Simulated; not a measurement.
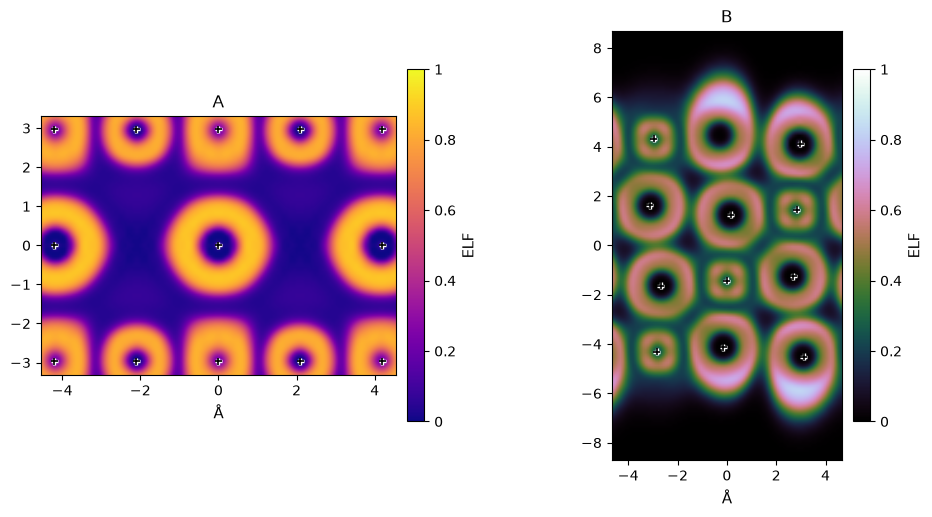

The electron localisation function of 2 systems, each on a plane through atoms (crosses mark nuclei in the plane).

Level of theory: DFT PBEsol, scalar-relativistic, plane waves, PAW.

System 1: BaZrO$_{3}$, the (011̄) plane of the conventional cell. Space group Pm-3m; a structure from a database of computed crystals, not necessarily the ambient phase; computed pressure about −2 GPa in this cell.

```cif
data_structure
_symmetry_space_group_name_H-M 'P 1'
_symmetry_Int_Tables_number 1
_cell_length_a 4.1986
_cell_length_b 4.1986
_cell_length_c 4.1986
_cell_angle_alpha 90.000
_cell_angle_beta 90.000
_cell_angle_gamma 90.000
_cell_volume 74.01
loop_
_atom_site_label
_atom_site_type_symbol
_atom_site_fract_x
_atom_site_fract_y
_atom_site_fract_z
_atom_site_occupancy
Ba1 Ba 0.00000 0.00000 0.00000 1
Zr1 Zr 0.50000 0.50000 0.50000 1
O1 O 0.50000 0.00000 0.50000 1
O2 O 0.50000 0.50000 0.00000 1
O3 O 0.00000 0.50000 0.50000 1
```

System 2: Te$_{2}$Pd (slab), the (110) plane of the calculation cell, a cut from vacuum to vacuum. Not relaxed (largest force component 0.5 eV/Å).

```
CELL_PARAMETERS angstrom
4.03989 0.00000 0.00000
-2.01994 6.15760 0.00000
0.00000 0.00000 24.01699
ATOMIC_POSITIONS crystal
Te 0.98291 0.96583 0.31228
Pd 0.33858 0.67717 0.32019
Te 0.69425 0.38851 0.32810
Te 0.32150 0.64300 0.43215
Pd 0.67717 0.35434 0.44006
Te 0.03284 0.06567 0.44797
Te 0.66008 0.32016 0.55203
Pd 0.01575 0.03150 0.55994
Te 0.37142 0.74284 0.56785
Te 0.99867 0.99733 0.67190
Pd 0.35434 0.70867 0.67981
Te 0.71001 0.42001 0.68772
```

> Match each panel to its system.

Panel A is system 1, BaZrO$_{3}$: the plane holds Ba, Zr and O. Zr–O (2.10 Å): the ELF peaks at about 0.85 in the valence shell of O, 0.6 Å from its nucleus, and drops to about 0.20 between the two atoms; no shared electron pair shows on this line. Panel B is system 2, Te$_{2}$Pd: the plane holds Te and Pd. Te–Pd (2.70 Å): the ELF is about 0.40 at the midpoint and 0.25 at its lowest between the atoms: no shared electron pair shows on this line.

Of two timed runs behind this (inputs of 5 to 12 atoms), the shorter took 11 s of wall time and the longer 3.6 min, on one thread of AMD EPYC 7R43 (Zen 3), where recorded. Among them: PBEsol single point, 3.6 min. Launch command of the longer: `dft run input.yaml --threads 1 --pin off --max-ram 3072MiB --backend cpu --events-out ev --progress --plain --runs-dir out`. Some hosts were shared, so the times are rough. The program was a development build.
